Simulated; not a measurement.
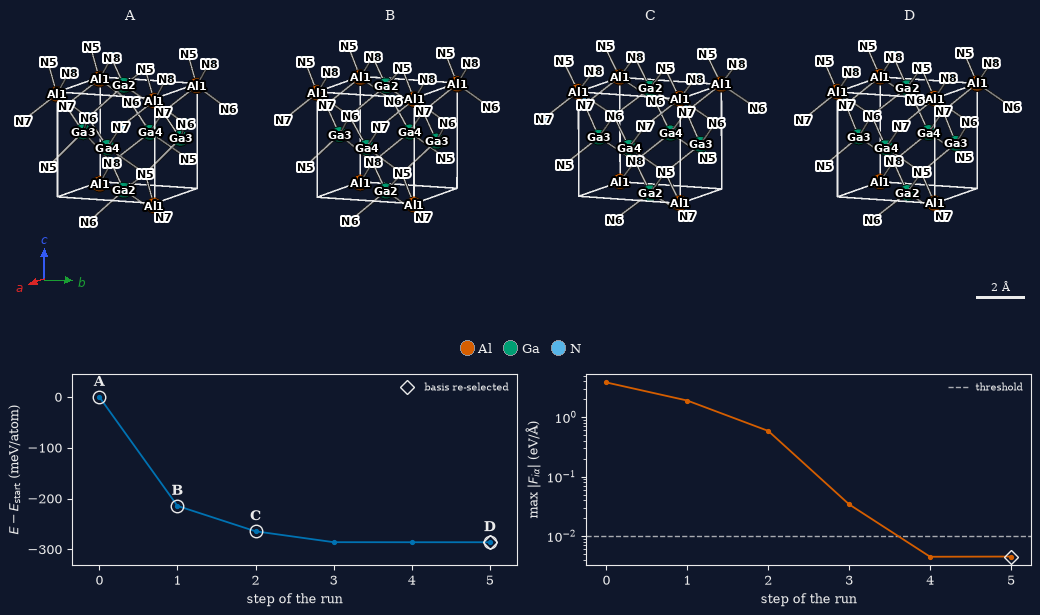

Frames of a relaxation of solid AlGa₃N₄ (set up in P1), marked on the history of the run. A ball-and-stick model of the cell of the calculation, seen slightly off an axis.

Case: all atoms moved at random, sigma 0.1 Å for each component; relaxed back.

All numbers below come from DFT r2SCAN, scalar-relativistic, plane waves, PAW. Set-up: plane-wave cutoff 500 eV; k-point mesh 6 × 6 × 6; occupations gaussian; smearing width 0.05 eV; no spin polarisation; cell and atoms relaxed; force threshold 0.01 eV/Å; at most 80 steps.

**What happens along the run?**

Ga3 moves most relative to the cell: 0.30 Å along [0 −1 −1]. By element the largest moves are Ga 0.30 Å, N 0.23 Å, Al 0.10 Å. The drawn cell changes at constant volume: a 4.465 → 4.464 Å (0.0 %), b unchanged at 4.465 Å, c 4.465 → 4.466 Å (0.0 %). Near-neighbour distances that change, for instance: Al1–N8 1.716 → 1.892 Å, Ga2–N7 2.123 → 1.948 Å, Ga2–N6 2.111 → 1.947 Å, Ga3–N6 1.793 → 1.947 Å. Bond angles that change, for instance: N6–Ga3–N8 129.7° → 111.8°, N5–Ga3–N8 91.1° → 108.3°, Ga2–N6–Ga3 91.9° → 108.3°. The space group (tolerance 0.01 Å) goes from P1 (No. 1) to P-43m (No. 215). Over 4 accepted moves (5 points after the start) the energy falls by 286 meV per atom. The largest force component goes from 3.8 to 0.0045 eV/Å. Pressure: 4.46 GPa at the start and 0.06 GPa at the end. The SCF was repeated once at an unchanged geometry on a basis and grid sized afresh for the cell, which shifted the energy by less than 0.05 meV per atom at most. Energy changes below include the shifts from bases selected anew. From step 0 to 1: Ga3 moves most (0.20 Å), volume +0.6 %, energy −214 meV per atom. From step 1 to 2: N8 moves most (0.15 Å), volume +1.0 %, energy −50.0 meV per atom. From step 2 to 5: N8 moves most (0.04 Å), volume −1.6 %, energy −21.5 meV per atom.

| step | E − E(0), meV/atom | largest force component, eV/Å | pressure, GPa | volume, Å³/atom | note |
| --- | --- | --- | --- | --- | --- |
| 0 | 0.00 | 3.8462 | 4.46 | 11.129 |  |
| 1 | -214.37 | 1.9082 | 0.68 | 11.195 |  |
| 2 | -264.39 | 0.5886 | -3.10 | 11.304 |  |
| 3 | -285.81 | 0.0342 | -0.11 | 11.136 |  |
| 4 | -285.92 | 0.0045 | 0.05 | 11.127 |  |
| 5 | -285.91 | 0.0045 | 0.06 | 11.127 | same geometry, new basis |

Time and hardware: the r2SCAN cell relaxation behind this (8 atoms in its input) needed 2.1 min on 2 threads of Intel Xeon 6975P-C (Granite Rapids), with a peak memory of 0.8 GiB. Command: `dft run input.yaml --threads 2 --pin off --max-ram 5120MiB --backend cpu --events-out ev --progress --plain --runs-dir out`. The host was shared, and the program was a development build.
